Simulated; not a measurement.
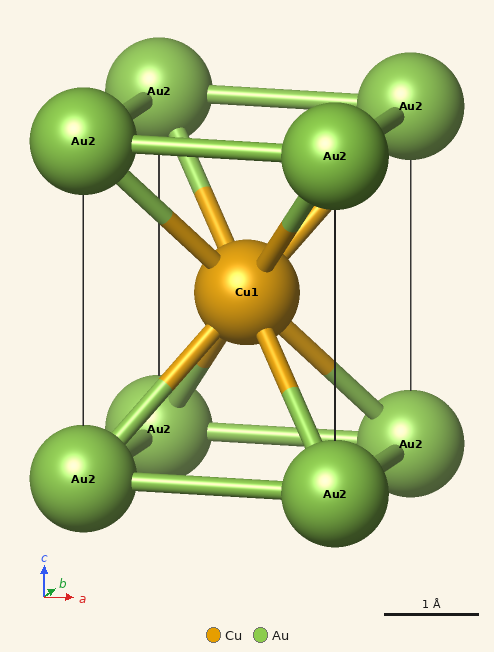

The starting point is a symmetric starting cell of CuAu. The picture is a ball-and-stick view of the cell of the calculation, seen slightly off an axis.

The calculation used DFT r2SCAN, scalar-relativistic, plane waves, PAW. (plane-wave cutoff 500 eV; k-point mesh 16 × 16 × 12; occupations gaussian; smearing width 0.1 eV; no spin polarisation)

The variant: The cell is strained by +2.8 % along c and −6.2 % across it (volume −9.6 %), the atoms keeping their fractional coordinates. No relaxation follows. The starting cell wasn't computed here and needn't be at equilibrium, so the pressure needn't be due to the change alone.

The input:
```yaml
crystal:
  lattice:
    - [2.626008, 0.0, 0.0]
    - [0.0, 2.626008, 0.0]
    - [0.0, 0.0, 3.7722462]
  atoms:
    - { symbol: Cu, position: [0.5, 0.5, 0.5] }
    - { symbol: Au, position: [0.0, 0.0, 0.0] }
basis:
  ecutwfc: 500
kpoints:
  mp_grid: { grid: [16, 16, 12] }
hamiltonian:
  xc: r2scan
scf:
  occupations: { method: gaussian, width: 0.1 }
output:
  forces: true
  stress: true
  eigenvalues: true
```

Predict the response.

Answer. The pressure is 25.7 GPa (not all of it need come from the change, since the unchanged cell can be under pressure at this level too). The principal stresses (compression positive) are 17.7 GPa along c and 29.7 GPa across it. All forces vanish by symmetry. Among the bonded contacts that change: Cu–Cu 2.800 → 2.626 Å, Au–Au 2.800 → 2.626 Å, Au–Cu 2.699 → 2.647 Å. The space group stays P4/mmm (No. 123).

Drawn alike, the variant:

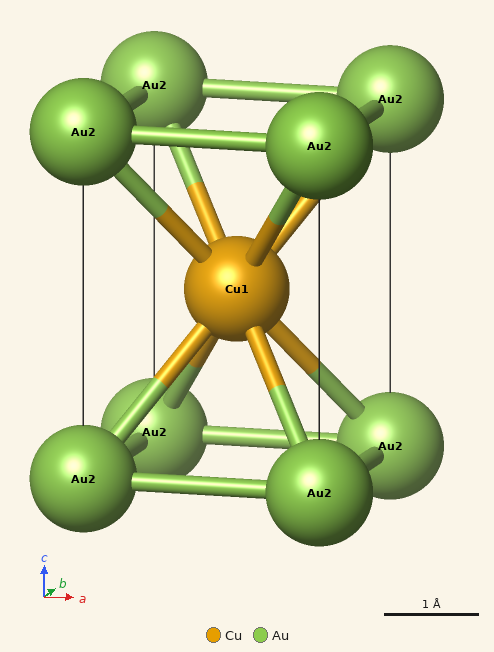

The r2SCAN single point behind this (2 atoms in its input) needed 20 s of wall time on one thread (processor not recorded). The program was a development build.
